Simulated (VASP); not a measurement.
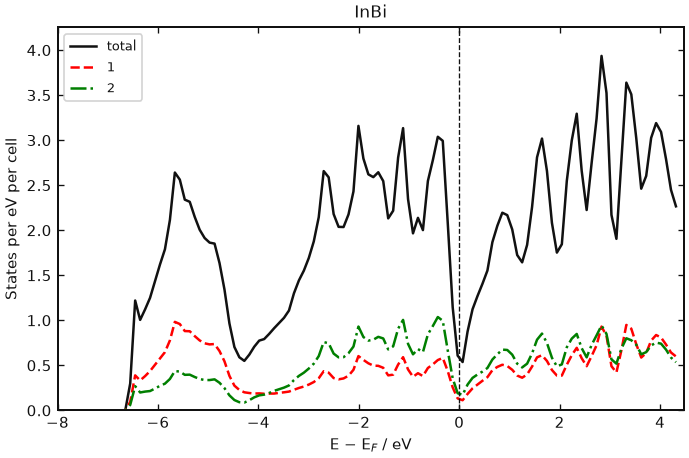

Density of states. Energies are counted from the Fermi level. The partial curves are projected inside the PAW spheres; the rest of the total lies in parts that aren't drawn and between the spheres.

The material is InBi, space group P4/nmm, 4 atoms in the cell; a = 4.895 Å, c = 4.874 Å (tetragonal axes).

Computed with VASP: PBEsol, VASP PAW PBE potentials, release 64 (In_d, Bi_d), no spin polarisation, no spin-orbit coupling, 8×8×8 k mesh in the self-consistent step, 520 eV cutoff, Methfessel-Paxton smearing of 0.1 eV.

Assign each number in the legend. The candidates: Bi, In.

1 is In; 2 is Bi.

Metal or insulator, and how many states lie at the Fermi level?

It is a metal. The density of states is about 0.67 per eV and cell at the Fermi level (mean within 0.1 eV) and changes fast nearby: within 0.3 eV it runs from 0.54 to 2.7 per eV and cell.

The density of states was taken on a 12×12×12 mesh with the tetrahedron method. The PAW data sets were made with another functional. Spin-orbit coupling is left out, which matters for Bi and In. The cell was derived from a database entry in an earlier step, so it needn't be the measured one.

Cost: the VASP run behind this (4 atoms in its input) took 2.2 min of wall time on 4 MPI ranks of Intel Xeon Platinum 8259CL (Skylake/Cascade Lake). Launch command: `mpirun -np 4 vasp_std > vasp.out`. The host was shared, so the time is rough.
